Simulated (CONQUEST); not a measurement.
**BaTiO₃: 7 runs along one coordinate**

System: BaTiO₃ (Amm2, 10 atoms in the cell).
Method: Kohn-Sham DFT of a periodic cell, PBEsol, PseudoDojo NC PBEsol, no spin polarisation (CONQUEST 1.3).

The 7 runs differ only in the geometry, by an even scaling of the cell at fixed fractional positions. The structure derives from an entry of the Crystallography Open Database.

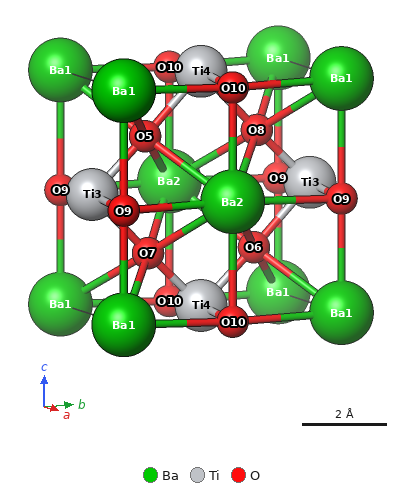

Figure 1. The structure of run 4 (ball-and-stick view of the cell of the calculation, seen slightly off an axis; atoms are numbered from 1 in the order of the input). An atom can appear more than once, as a periodic image.

## Input of run 4
```
IO.Title BaTiO3
IO.Coordinates coords.dat
IO.FractionalAtomicCoords T
IO.Iprint 2
IO.Iprint_init 1
General.NumberOfSpecies 3
General.PseudopotentialType hamann
AtomMove.TypeOfRun static
AtomMove.FullStress T
Grid.PointsAlongX 48
Grid.PointsAlongY 60
Grid.PointsAlongZ 60
DM.SolutionMethod diagon
Diag.MPMesh T
Diag.GammaCentred T
Diag.MPMeshX 7
Diag.MPMeshY 5
Diag.MPMeshZ 5
Diag.kT 0.00183747
minE.SCTolerance 1e-6
SC.MaxIters 100
IO.AtomChargeOutput T
%block ChemicalSpeciesLabel
1 137.330 Ba
2 47.880 Ti
3 16.000 O
%endblock
```

Command:
```bash
OMP_NUM_THREADS=1 Conquest
```

Lattice vectors (Å) and fractional positions of run 4:
```
   3.985500    0.000000    0.000000
   0.000000    5.673800    0.000000
   0.000000    0.000000    5.690300
Ba  0.000000  0.000000  0.000000
Ba  0.000000  0.500000  0.500000
Ti  0.500000  0.000000  0.512400
Ti  0.500000  0.500000  0.012400
O   0.500000  0.243300  0.748540
O   0.500000  0.743300  0.248540
O   0.500000  0.256700  0.248540
O   0.500000  0.756700  0.748540
O   0.000000  0.000000  0.487400
O   0.000000  0.500000  0.987400
```

Run 6 has the same physical settings and fractional positions; its lattice vectors (Å) are:
```
   4.037947    0.000000    0.000000
   0.000000    5.748464    0.000000
   0.000000    0.000000    5.765181
```

## Results, with one run withheld

```csv
run,volume per atom (Å³),"free energy per atom, from the lowest run given (meV)",pressure (GPa),gap on the mesh (eV)
1,12.095,19.04,10.38,1.89
2,12.353,6.11,5.78,1.85
3,12.610,0.26,1.77,1.81
4,12.867,0.00,−1.56,1.77
5,13.125,5.48,−5.26,1.73
6,13.382,?,?,?
7,13.639,32.13,−10.85,1.66
```

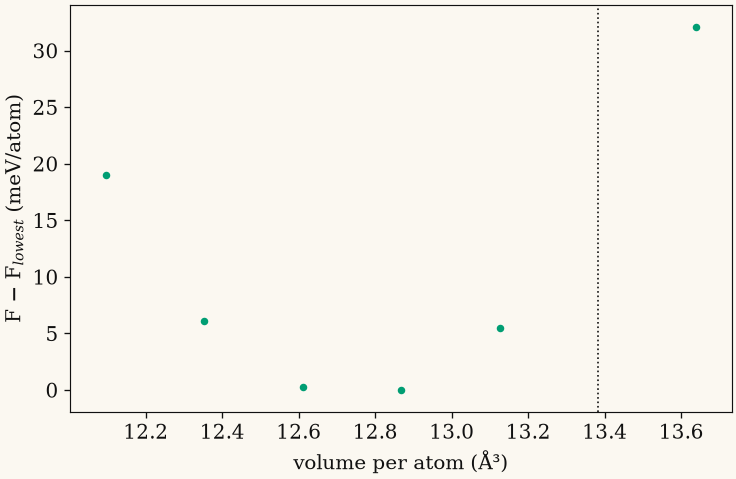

Figure 2. Free energy per atom of the runs given; the dotted line marks run 6.

What should run 6 give?

A cubic polynomial in V^(−2/3) (the Birch–Murnaghan form), fitted to the 6 runs given, misses them by at most 0.17 meV per atom. With x = V^(−2/3) − 0.18309 Å⁻², it reads F = −0.66698 − 198.06 x + 4.8206e+05 x² − 2.0883e+06 x³ (meV per atom). At run 6 it gives 16.37 meV per atom, and the run itself gives 16.59. The slope of the fit gives a pressure −dF/dV of −8.32 GPa there, and the run prints −8.51 GPa. The two needn't agree exactly: the fit is approximate, and the printed stress carries an error of its own. The fit has its minimum at 12.743 Å³ per atom, where V d²F/dV² gives 181 GPa. Cell shape and fractional positions are held, so this is the stiffness under even scaling; the relaxed bulk modulus wasn't computed. The gap on the mesh goes, without turning, from 1.89 eV in run 1 to 1.66 eV in run 7; run 6 has 1.70 eV. These are gaps of this functional on this mesh, which can miss the band edges; they aren't the measured gap.

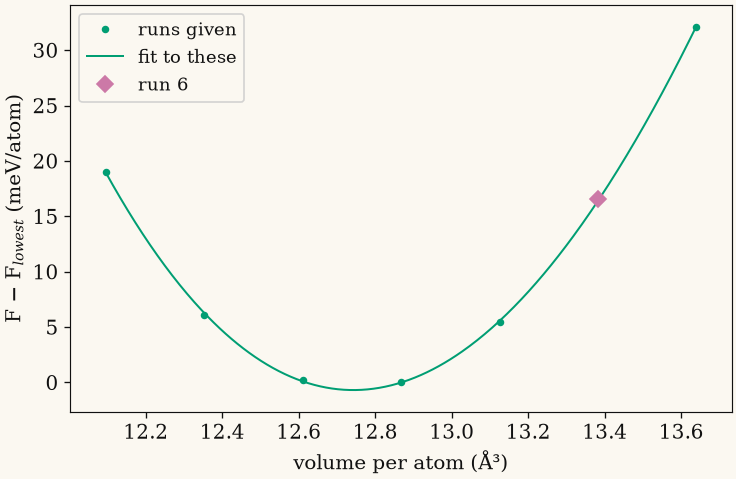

Figure 3. The fit and the withheld run.

## Some lines of the output (run 6)
```
[...]
      Using Fermi-Dirac smearing
          DFT Total Energy                 :      -273.367023995770637 Ha
          Free Energy (E-TS)               :      -274.898499931800814 Ha
          DFT Total Energy                 :      -268.197381328209644 Ha
          DFT Total Energy                 :      -274.078468866781350 Ha
          DFT Total Energy                 :      -274.209831463026262 Ha
          DFT Total Energy                 :      -274.304475738256599 Ha
          DFT Total Energy                 :      -274.304729384840641 Ha
          DFT Total Energy                 :      -274.306467862618604 Ha
          DFT Total Energy                 :      -274.306865293030739 Ha
          DFT Total Energy                 :      -274.306900612113054 Ha
          DFT Total Energy                 :      -274.306901367099726 Ha
      |* DFT total energy        =      -274.306901367099726 Ha
    force: Average pressure:     -8.50595167 GPa
```

Notes: With a small basis of atomic orbitals these values can differ much from converged plane-wave results.

Timing: 7 timed runs behind this (PBEsol equation of state) needed 4.5 to 5.1 min of wall time each (median 4.8 min), on one thread of AMD EPYC 9R45 (Zen 5). The hosts were shared with other jobs.
